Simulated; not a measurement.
## Electronic structure of HgSe in real space

```xyz
6
Lattice="3.7238 -2.1499 0.0013 0.0000 4.2998 0.0000 -0.0035 0.0000 9.8056" Properties=species:S:1:pos:R:3 pbc="T T T"
Hg   -0.0029    3.0021    8.1713
Hg    1.1221    0.6489    4.9032
Hg    2.5993   -1.5010    1.6352
Se   -0.0012    2.2075    3.2685
Se    1.8120    1.0461    0.0007
Se    1.9094   -1.1038    6.5378
```

Space group P3₂21; a cell that goes back to a database of computed crystals (as listed there, or changed since), not necessarily the ambient phase; started from the database structure prototype, which need not be the ambient phase; computed pressure about 3 GPa in this cell.

All numbers below come from an electronic-structure code, DFT, PBE, plane waves, PAW.

Core electrons are frozen (PAW), and the valence fields are smoothed inside the atomic spheres.

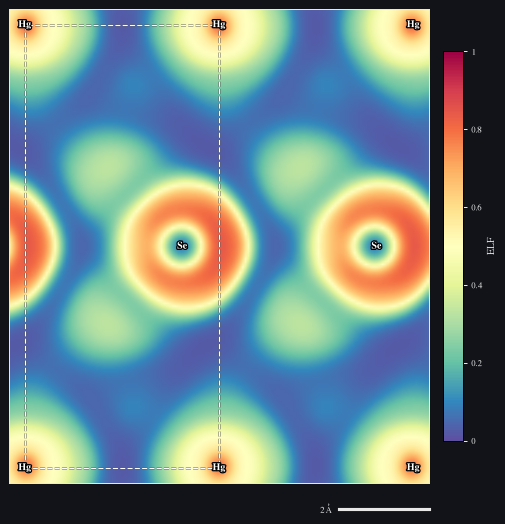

Figure 1. Electron localisation function on the (010) plane of the conventional cell.

Interpret the plot.

- Atoms in the plane: Hg and Se.
- The features right at Hg lie inside the PAW spheres, where the map follows smoothed inner orbitals and isn't to be read closely.

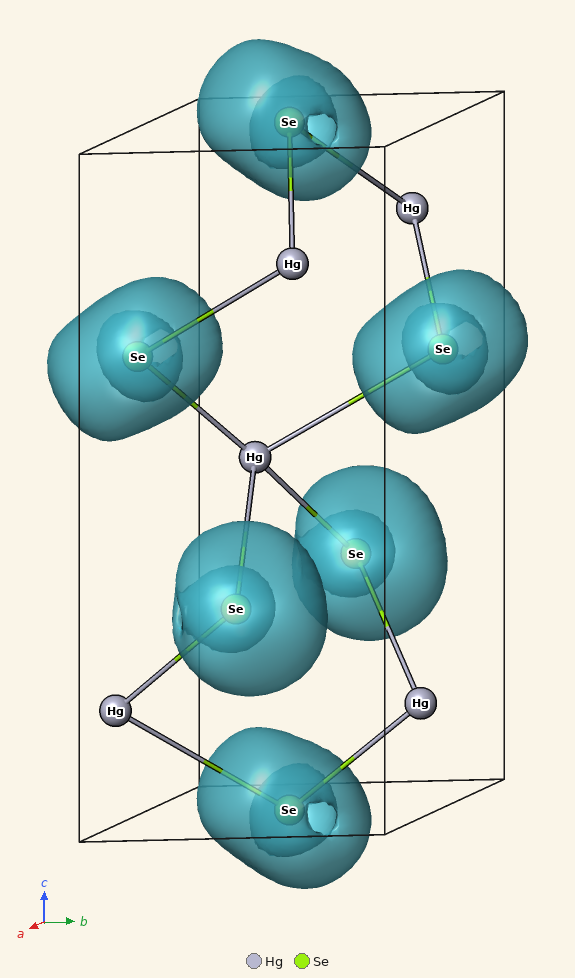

Figure 2. Isosurface of the ELF at 0.7 (cyan), seen slightly off an axis. Core shells and regions of very low density are left out. Sticks mark near contacts.

Where are the electrons localised?

At this value the surface marks out three regions wrapped around Se (the valence shell of each), counted in one cell of 6 atoms. Regions shared between cells count once. Profiles from the grid: Hg–Se (2.52 Å): the ELF is about 0.45 at the midpoint and 0.25 at its lowest between the atoms.

Metal or insulator at this level of theory?

It is gapped, with a Kohn–Sham gap of 0.85 eV at the computed k-points (the band edges may lie off the mesh, which would make the gap smaller).

Time and hardware: the PBE single point behind this (6 atoms in its input) needed 7.2 s (wall time) on 4 threads of Arm Neoverse N1, with a peak memory of 0.54 GiB. The command was `dft run input.yaml --threads 4 --pin off --max-ram 4608MiB --backend cpu --events-out ev --progress --plain --runs-dir out`. The host was shared with other jobs. The program was a development build.
